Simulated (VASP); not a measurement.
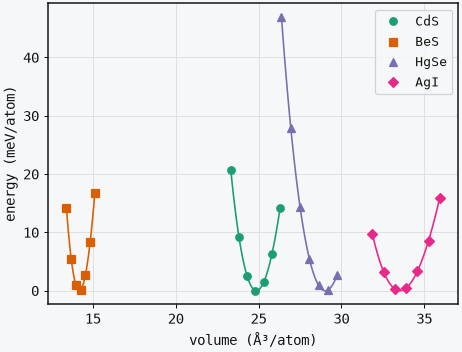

The figure shows the energy against volume, with one curve for each compound, for AgI, BeS, CdS and HgSe (all in space group F-43m (No. 216)).

Calculation (VASP 6.6.1): plane-wave DFT, no spin polarisation; energies at scaled volumes of the given cell, shape and fractions fixed, counted from the fit's minimum, third-order Birch-Murnaghan fit. Level: PBEsol.

| setting | value |
| --- | --- |
| occupations | Fermi–Dirac |
| smearing width | 0.05 eV |
| potentials | VASP PAW PBE potentials, recommended |
| wave cutoff | 520 eV |

Settings that differ: CdS: k mesh 8×8×8; BeS: k mesh 9×9×9; HgSe: k mesh 8×8×8; AgI: k mesh 7×7×7.

### Order the curves by fitted equilibrium volume, smallest first.

BeS 14.184, CdS 24.867, HgSe 29.029, AgI 33.525 Å³/atom.

### Order the curves by fitted bulk modulus, smallest first.

AgI 34.2, HgSe 51.5, CdS 61.2, BeS 96.8 GPa.

Note: spin-orbit coupling left out, heavy elements (HgSe).

The computed values:

CdS:
| volume (Å³/atom) | energy (meV/atom) |
| --- | --- |
| 23.32 | 20.78 |
| 23.82 | 9.22 |
| 24.31 | 2.48 |
| 24.81 | 0.03 |
| 25.30 | 1.42 |
| 25.80 | 6.24 |
| 26.30 | 14.13 |

BeS:
| volume (Å³/atom) | energy (meV/atom) |
| --- | --- |
| 13.40 | 14.13 |
| 13.69 | 5.49 |
| 13.98 | 0.95 |
| 14.26 | 0.12 |
| 14.55 | 2.69 |
| 14.83 | 8.31 |
| 15.12 | 16.74 |

HgSe:
| volume (Å³/atom) | energy (meV/atom) |
| --- | --- |
| 26.38 | 46.91 |
| 26.94 | 27.92 |
| 27.51 | 14.30 |
| 28.07 | 5.47 |
| 28.63 | 0.91 |
| 29.19 | 0.14 |
| 29.75 | 2.75 |

AgI:
| volume (Å³/atom) | energy (meV/atom) |
| --- | --- |
| 31.87 | 9.75 |
| 32.55 | 3.25 |
| 33.22 | 0.30 |
| 33.90 | 0.44 |
| 34.58 | 3.33 |
| 35.26 | 8.60 |
| 35.94 | 15.98 |

Wall time of the runs with 2 atoms in the input: PBEsol single point (4 runs), 11 to 15 s each; PBEsol equation of state (27 runs), 10 s to 1.8 min each. They ran on one MPI rank of various Intel Xeon processors. Launch command: `mpirun -np 1 vasp_std > vasp.out`. This isn't a like-for-like benchmark. The hosts were shared with other jobs.
